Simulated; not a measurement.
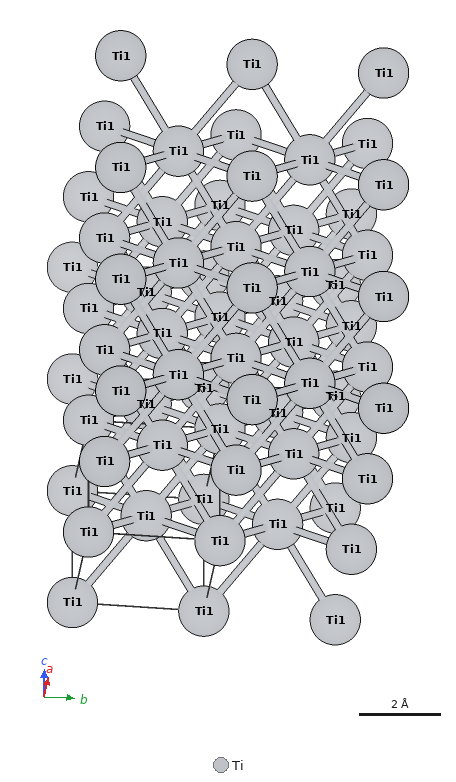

Fig. 1: The structure as given in the input (ball-and-stick view of the cell 2 times as large as that of the calculation, set on its symmetry axes, repeated 3 × 2 × 3, seen at an oblique angle; atoms are numbered from 1 in the order of the input).

## Two runs on Ti

System: Ti (1 atom in the cell).
Method of run A: DFT r2SCAN, scalar-relativistic, plane waves, PAW, no spin polarisation.

The structure derives from an entry of the Crystallography Open Database. Text and figures count atoms from 1; the logs count them from 0 in places.

**Input, run A**
```yaml
crystal:
  lattice:
    - [-1.641, 1.641, 1.641]
    - [1.641, -1.641, 1.641]
    - [1.641, 1.641, -1.641]
  atoms:
    - { symbol: Ti, position: [0.0, 0.0, 0.0] }
basis:
  ecutwfc: 500
kpoints:
  mp_grid: { grid: [8, 8, 8] }
hamiltonian:
  xc: r2scan
scf:
  occupations: { method: gaussian, width: 0.1 }
output:
  forces: true
  stress: true
  eigenvalues: true
```

Command:
```bash
dft run input.yaml --threads 1 --pin off --max-ram 2560MiB --backend cpu --events-out ev --progress --plain --runs-dir out
```

Hardware: 1 thread of Arm Neoverse V1, 24 GiB of memory available, shared host.

**Output, shortened to warnings, some set-up lines, iterations and results (run A)**
```
Basis set: ecut = 500 eV, 429 PW (Γ), exchange–correlation on 96×96×96 points (64 copies of the dense FFT grid, shifted against one another)
Symmetry: 48 space group operations
k-points: 29 of 512
Initial density: superposition of atomic densities (neutral atoms: chi_scale 0, normalization atom), corrected by the library's trained network
[...]
SCF iter   1: F=—  HF=-2504.213812 eV  |F-HF|=—  |Δ(HF+E_count)|=         —  Δρ=1.39e-2  dr2=2.91e-2  dr2_τ=6.23e-3  ethr=1.77e-3  ⟨swp⟩=4.6  Hψ=1579  notcnv=0
SCF iter   2: F=—  HF=-2504.233327 eV  |F-HF|=—  |Δ(HF+E_count)|=   1.95e-2  Δρ=4.83e-3  dr2=2.95e-3  dr2_τ=6.91e-4  ethr=2.42e-4  ⟨swp⟩=2.7  Hψ=777  notcnv=0  defer=5
SCF iter   3: F=—  HF=-2504.232810 eV  |F-HF|=—  |Δ(HF+E_count)|=   5.16e-4  Δρ=1.99e-3  dr2=2.25e-4  dr2_τ=6.06e-5  ethr=2.46e-5  ⟨swp⟩=3.0  Hψ=557  notcnv=0  defer=5
SCF iter   4: F=—  HF=-2504.233225 eV  |F-HF|=—  |Δ(HF+E_count)|=   4.15e-4  Δρ=2.93e-4  dr2=8.37e-6  dr2_τ=1.02e-6  ethr=1.88e-6  ⟨swp⟩=2.0  Hψ=438  notcnv=0  defer=5
SCF iter   5: F=—  HF=-2504.233238 eV  |F-HF|=—  |Δ(HF+E_count)|=   1.34e-5  Δρ=5.41e-5  dr2=2.50e-7  dr2_τ=1.10e-8  ethr=6.97e-8  ⟨swp⟩=2.7  Hψ=442  notcnv=0  defer=5
SCF iter   6: F=-2504.233239 eV  HF=-2504.233239 eV  |F-HF|=1.72e-9  |Δ(HF+E_count)|=   5.27e-7  Δρ=5.13e-6  dr2=1.52e-9  dr2_τ=1.89e-10  ethr=8.33e-10  ⟨swp⟩=5.5  Hψ=1320  …
SCF 1 converged in 6 iterations: F = -2504.233239 eV  dr2 = 1.52e-9
SCF converged after 6 iterations
Free energy (F): -2504.233239 eV
Harris-Foulkes:  -2504.233239 eV  (|F-HF|=1.72e-9)
Internal energy: -2504.220115 eV  (E = F + TS)
E sigma→0 (E₀):  -2504.226677 eV
Entropy (-TS):   -0.013124 eV (-13.124 meV/atom)
Fermi energy:    12.866979 eV
--- Per-component energies (eV) ---
  E_band       = -173.600651
  E_kinetic    = 272.077577
  E_local      = -819.451669  (includes V_loc(G=0)·N_el)
  E_nonlocal   = 7.581956
  E_hartree    = 334.822706
  E_xc         = -92.582378
  E_vxc        = -132.360337  (∫ρ·V_xc dr)
  E_paw        = -1056.791441  (= ΣΔE_a)
  E_vpaw       = -180.227730  (= ΣTr[D̂ρ^β])
  E_aug_tail   = 0.000098  (compensation charges beyond the density's cutoff)
  E_vtau       = 9.135117  (kinetic-family band-sum trace: ∫τ·v_τ [+ j·A + Jᵃ·Aᵃ] dr)
  E_ewald      = -1149.623506
  E_core_change = -0.253457  (= ΣΔE_core)
  E_smearing   = -0.013124  (= −TS)
  E_closure    = 0.000000  (closes the sum)
  Σ components = -2504.233239   (vs F -2504.233239, Δ=0.00e0)
--- Forces (eV/Å), atoms counted from 1 ---
  atom   1  Ti    -0.00000000    -0.00000000     0.00000000
  max |Σ_I F_I| component: 8.22e-33 eV/Å
--- Stress (GPa, compression-positive) ---
       -3.286000       0.000000      -0.000000
       -0.000000      -3.286000      -0.000000
       -0.000000      -0.000000      -3.286000
  P = ⅓ Tr σ = -3.2860 GPa (-32.860 kbar)
```

For run B the input was changed thus:
```diff
-  mp_grid: { grid: [8, 8, 8] }
+  mp_grid: { grid: [18, 18, 18] }
+  populations: true
+  write_density: true
+  write_potential: true
+  elf: true
+  volumetric_format: npy
```

How does run B compare with run A?

The free energy of run B is 1.6 meV per atom lower, which measures how much it depends on this numerical setting. The pressure goes from −3.29 to −2.96 GPa. The number of SCF iterations is the same. The irreducible k-points go from 29 to 195.

**Output, shortened to warnings, some set-up lines, iterations and results (run B)**
```
Basis set: ecut = 500 eV, 429 PW (Γ), exchange–correlation on 96×96×96 points (64 copies of the dense FFT grid, shifted against one another)
Symmetry: 48 space group operations
k-points: 195 of 5832
Initial density: superposition of atomic densities (neutral atoms: chi_scale 0, normalization atom), corrected by the library's trained network
[...]
SCF iter   1: F=—  HF=-2504.216370 eV  |F-HF|=—  |Δ(HF+E_count)|=         —  Δρ=1.46e-2  dr2=3.28e-2  dr2_τ=6.24e-3  ethr=1.77e-3  ⟨swp⟩=4.6  Hψ=10729  notcnv=0
SCF iter   2: F=—  HF=-2504.235004 eV  |F-HF|=—  |Δ(HF+E_count)|=   1.86e-2  Δρ=4.91e-3  dr2=3.02e-3  dr2_τ=7.59e-4  ethr=2.73e-4  ⟨swp⟩=2.7  Hψ=5173  notcnv=0  defer=23
SCF iter   3: F=—  HF=-2504.234433 eV  |F-HF|=—  |Δ(HF+E_count)|=   5.71e-4  Δρ=1.91e-3  dr2=2.15e-4  dr2_τ=6.19e-5  ethr=2.52e-5  ⟨swp⟩=2.9  Hψ=3757  notcnv=0  defer=23
SCF iter   4: F=—  HF=-2504.234842 eV  |F-HF|=—  |Δ(HF+E_count)|=   4.09e-4  Δρ=2.99e-4  dr2=8.44e-6  dr2_τ=7.40e-7  ethr=1.79e-6  ⟨swp⟩=2.0  Hψ=2932  notcnv=0  defer=23
SCF iter   5: F=—  HF=-2504.234858 eV  |F-HF|=—  |Δ(HF+E_count)|=   1.58e-5  Δρ=5.77e-5  dr2=2.96e-7  dr2_τ=1.02e-8  ethr=7.03e-8  ⟨swp⟩=2.7  Hψ=2974  notcnv=0  defer=23
SCF iter   6: F=-2504.234859 eV  HF=-2504.234859 eV  |F-HF|=1.20e-9  |Δ(HF+E_count)|=   5.75e-7  Δρ=3.96e-6  dr2=1.15e-9  dr2_τ=1.55e-10  ethr=8.33e-10  ⟨swp⟩=8.5  Hψ=12067  …
SCF 1 converged in 6 iterations: F = -2504.234859 eV  dr2 = 1.15e-9
SCF converged after 6 iterations
Free energy (F): -2504.234859 eV
Harris-Foulkes:  -2504.234859 eV  (|F-HF|=1.20e-9)
Internal energy: -2504.224376 eV  (E = F + TS)
E sigma→0 (E₀):  -2504.229617 eV
Entropy (-TS):   -0.010483 eV (-10.483 meV/atom)
Fermi energy:    12.863419 eV
--- Per-component energies (eV) ---
  E_band       = -173.752492
  E_kinetic    = 272.027707
  E_local      = -819.193740  (includes V_loc(G=0)·N_el)
  E_nonlocal   = 7.517638
  E_hartree    = 334.641643
  E_xc         = -92.585378
  E_vxc        = -132.353399  (∫ρ·V_xc dr)
  E_paw        = -1056.755379  (= ΣΔE_a)
  E_vpaw       = -180.160942  (= ΣTr[D̂ρ^β])
  E_aug_tail   = 0.000098  (compensation charges beyond the density's cutoff)
  E_vtau       = 9.127659  (kinetic-family band-sum trace: ∫τ·v_τ [+ j·A + Jᵃ·Aᵃ] dr)
  E_ewald      = -1149.623506
  E_core_change = -0.253457  (= ΣΔE_core)
  E_smearing   = -0.010483  (= −TS)
  E_closure    = -0.000000  (closes the sum)
  Σ components = -2504.234859   (vs F -2504.234859, Δ=0.00e0)
--- Forces (eV/Å), atoms counted from 1 ---
  atom   1  Ti    -0.00000000    -0.00000000    -0.00000000
  max |Σ_I F_I| component: 1.95e-32 eV/Å
--- Stress (GPa, compression-positive) ---
       -2.962242      -0.000000      -0.000000
       -0.000000      -2.962242       0.000000
        0.000000       0.000000      -2.962242
  P = ⅓ Tr σ = -2.9622 GPa (-29.622 kbar)
--- Löwdin populations: 1 site ---
  site symbol       q [e]
     0     Ti     11.8444
  spilling = 0.012970 (of n_electrons = 12.000000)
```

**The two runs side by side**

| quantity | run A | run B |
| --- | --- | --- |
| outcome | converged | converged |
| free energy per atom (eV) | −2504.2332 | −2504.2349 |
| energy per atom, smearing taken to zero (eV) | −2504.2267 | −2504.2296 |
| gap on the mesh (eV) | 0.00 | 0.00 |
| pressure (GPa) | −3.29 | −2.96 |
| largest force (eV/Å) | 0.000 | 0.000 |
| SCF iterations | 6 | 6 |
| irreducible k-points | 29 | 195 |
| plane waves at Γ | 429 | 429 |
| wall time (shared host) | 1.3 s | 6.5 s |
